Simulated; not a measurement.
Re₃B. A set of calculations on one system.

Space group Cmcm; not relaxed (largest force 0.4 eV/Å); the calculation finds a residual pressure of about 9 GPa at this fixed cell.

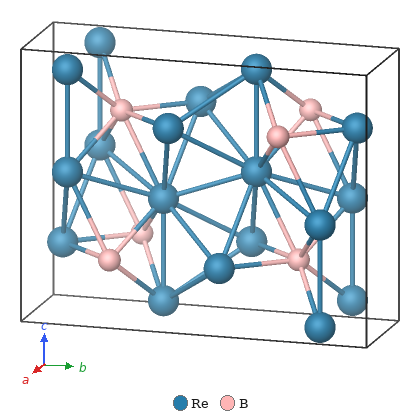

The conventional cell.

Input

```
crystal:
  lattice:
    - [-2.89, 0.0, 0.0]
    - [1.445, -4.6565, 0.0]
    - [0.0, 0.0, 7.258]
  atoms:
    - { symbol: Re, position: [0.5738, 0.1476, 0.25] }
    - { symbol: Re, position: [0.4262, 0.8524, 0.75] }
    - { symbol: Re, position: [0.8655, 0.731, 0.062] }
    - { symbol: Re, position: [0.1345, 0.269, 0.562] }
    - { symbol: Re, position: [0.1345, 0.269, 0.938] }
    - { symbol: Re, position: [0.8655, 0.731, 0.438] }
    - { symbol: B, position: [0.256, 0.512, 0.25] }
    - { symbol: B, position: [0.744, 0.488, 0.75] }
basis:
  ecutwfc: 500
  fft_grid_basis: typed
kpoints:
  mp_grid: { grid: [12, 12, 6] }
hamiltonian:
  xc: pbe
  pseudopotentials: { kind: paw }
scf:
  occupations: { method: gaussian, width: 0.05 }
output:
  forces: true
  stress: true
  eigenvalues: true
  bader: true
  write_density: true
  volumetric_format: npy
  elf: true
```

Launched as:

```sh
dft run input.yaml --threads 2 --pin off --max-ram 4096MiB --backend cpu --events-out ev --progress --plain --runs-dir out
```

The picture shows the conventional cell (a = 2.89 Å, b = 9.31 Å, c = 7.26 Å, α = 90.00°, β = 90.00°, γ = 90.00°).

Computed with an electronic-structure code, DFT PBE, scalar-relativistic, plane waves, PAW.

Core electrons are frozen (PAW), so the maps are meaningful between the atoms, not at the nuclei.

### 1. Bonding charge

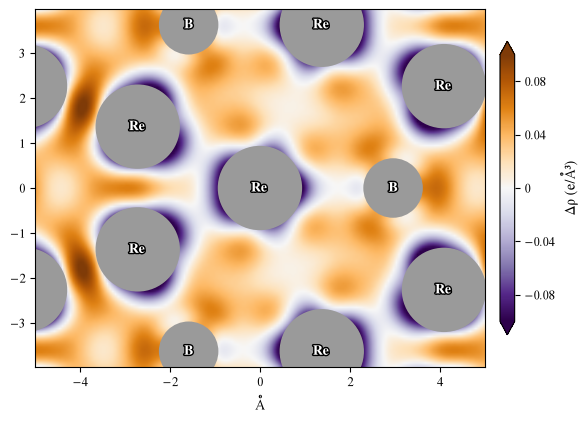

Deformation density (self-consistent density less superposed neutral spherical atoms): a map on the (100) plane of the conventional cell, with grey discs over the atomic cores. Cores are masked to 0.9 Å (Re) and 0.7 Å (B).

**Read the map: where is density gained and where lost?**

B–Re (2.23 Å): Δρ is +0.04 e/Å³ at the midpoint (close to a masked core, so read it with care) (this contact isn't in the plane drawn). Re–Re (2.66 Å): Δρ is +0.1 e/Å³ at the midpoint, where it peaks: a build-up of bond charge. Over the whole cell, outside the masked cores, the largest gain, 0.1 e/Å³, lies 1.3 Å from a rhenium nucleus, and the largest loss lies at the edge of the masked core of Re. In all about 0.22 e an atom is rearranged against the free atoms. Bader charges: Re +0.18 and B −0.54 e. Among metals such charges hang on how the charge between the atoms is shared out.

### 2. States by energy

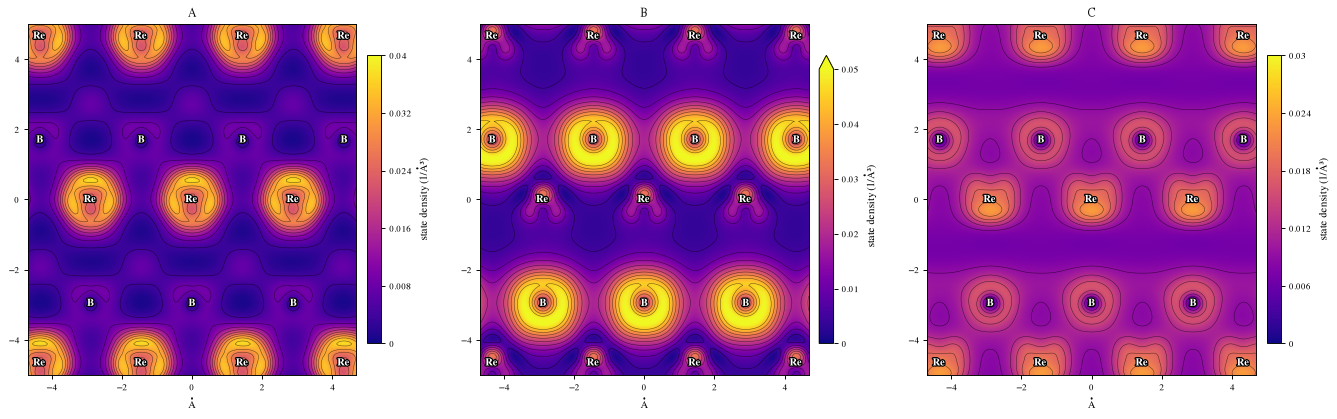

Re₃B: densities of the states in three energy windows, on the (001) plane of the conventional cell.

**Match the panels to the energy ranges (zero at the Fermi level): −12.3 to −8.2 eV, −8.2 to −4.1 eV and −1.2 to 0.0 eV.**

Panel A: −1.2 to 0.0 eV, the filled states just under the Fermi level, mainly Re 5d (90 %).
Panel B: −12.3 to −8.2 eV, the lower third of the occupied valence band, mainly B 2s (35 %), Re 6s (30 %) and Re 5d (30 %).
Panel C: −8.2 to −4.1 eV, the middle third of the occupied valence band, mainly Re 5d (70 %), B 2p (15 %) and Re 6s (10 %).
The characters are Löwdin shares on a minimal set of atomic orbitals. At the bottom of an sp band the diffuse p orbitals of such a set take a share of s-like charge between the atoms, so the p share there is overstated.

### 3. Change of volume

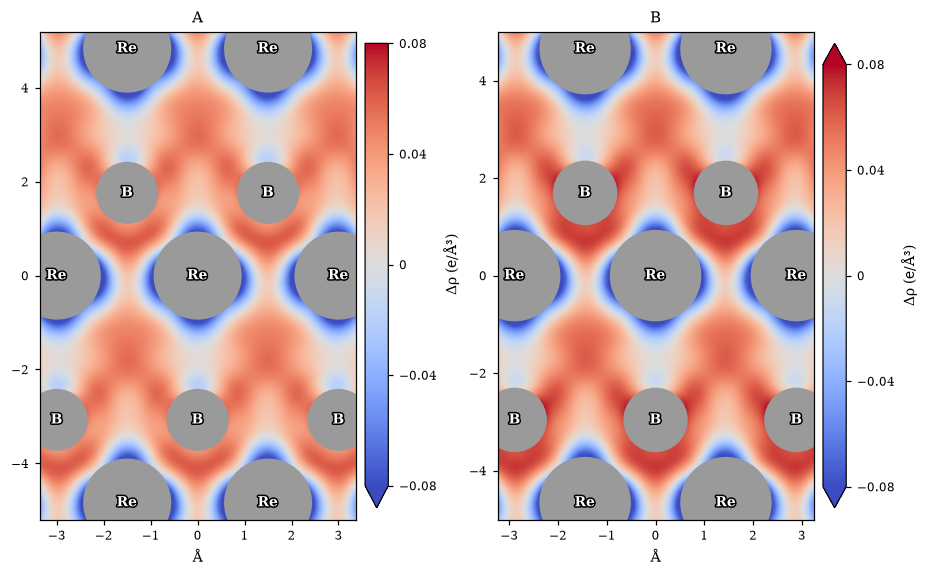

Re₃B: deformation density on the (001) plane of the conventional cell at two volumes, with the same fractional coordinates and one colour scale. Grey discs cover the cores.

**How do the two volumes compare, and how does the bonding charge respond?**

A is the larger cell: A has 112 % of the volume of B. The pressure is 9 GPa in B and −27 GPa in A. The rearranged charge is 0.22 e an atom in B and 0.22 e in A. The scaled cell isn't relaxed: forces reach 0.5 eV/Å.

### 4. Putting it together

The two pressures give a mean stiffness −ΔP/Δln V of about 322 GPa over this range, with the atoms held at their fractional positions.

Time and hardware: 3 timed runs behind this (inputs of 8 atoms) took 84 s to 2.4 min of wall time each, on 2 threads of Arm Neoverse N1. The hosts were shared with other jobs. The program was a development build.
